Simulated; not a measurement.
System: Pt, space group Fm-3m (No. 225).

The cell holds 1 atoms.

How it was computed, with an electronic-structure code: volume and cell lengths of one structure relaxed by several density functionals; plane waves with PAW datasets, Γ-centred k mesh. All runs: no spin polarisation.

occupations Gaussian; smearing width 0.1 eV.

The space group named is that of the starting cell.

Predict the volume by functional. The cases: PBE; PBE+D3(BJ); LDA.

LDA gives 14.758 Å³/atom, PBE+D3(BJ) 15.156 Å³/atom and PBE 15.644 Å³/atom.

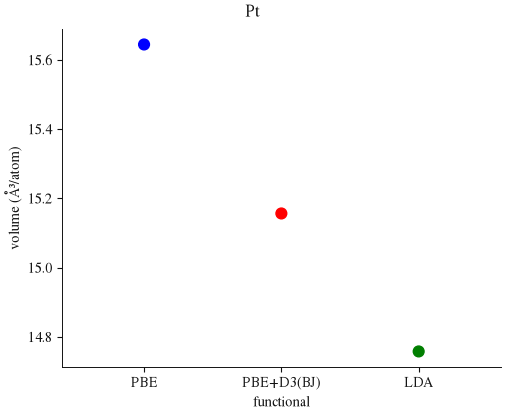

Cost: 3 of the runs behind this took 6.6 to 7.6 s of wall time each, on one thread of Arm Neoverse V2 or Intel Xeon 6975P-C (Granite Rapids). The hosts were shared, and the program was a development build.
